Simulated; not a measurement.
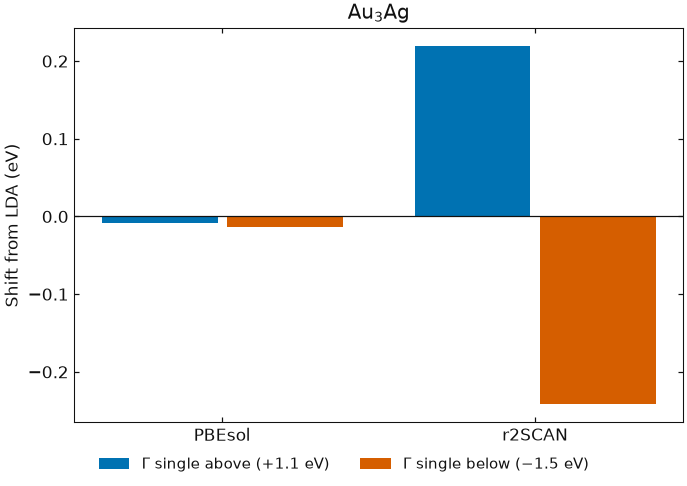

Levels near the Fermi level of Au₃Ag, space group I4/mmm (No. 139), 4 atoms in the primitive cell (a = 4.105 Å, c = 8.309 Å (tetragonal axes)), a metal, by three methods on one cell, as shifts from LDA. Each level is counted from the Fermi level of its run and named by k point, degeneracy (spin aside) and side; the legend gives its LDA energy. The cell is at −10 GPa in LDA.

### Which method departs most from LDA, and how?

r2SCAN: it moves Γ single above by +0.22 eV and Γ single below by −0.24 eV. At these levels the other method stays within 0.01 eV of LDA.

| method | Γ single above (eV) | Γ single below (eV) |
| --- | --- | --- |
| LDA | 1.13 | −1.47 |
| PBEsol | 1.12 | −1.49 |
| r2SCAN | 1.35 | −1.72 |

Settings. LDA: all-electron LAPW, 9×9×9 k mesh, Fermi-Dirac smearing of 0.05 eV. PBEsol: all-electron LAPW, 9×9×9 k mesh, Fermi-Dirac smearing of 0.05 eV. r2SCAN: all-electron LAPW, 9×9×9 k mesh, Fermi-Dirac smearing of 0.05 eV. No run carries moments or holds spin-orbit coupling.

Spin-orbit coupling is left out, which matters for Au. The cell comes from a database of computed structures, and whether it is the stable form of this composition wasn't checked. The Fermi levels are those of this mesh and smearing.

Wall time of the runs with 4 atoms in the input: r2SCAN band structure, 82 s; LDA band structure, 92 s; PBEsol band structure, 95 s. They ran on 2 threads of Arm Neoverse V2. Launch command: `dft run input.yaml --threads 2 --pin off --max-ram 8192MiB --backend cpu --events-out ev --progress --plain --runs-dir out`. This isn't a like-for-like benchmark. The hosts were shared, so the times are rough. The program was a development build.
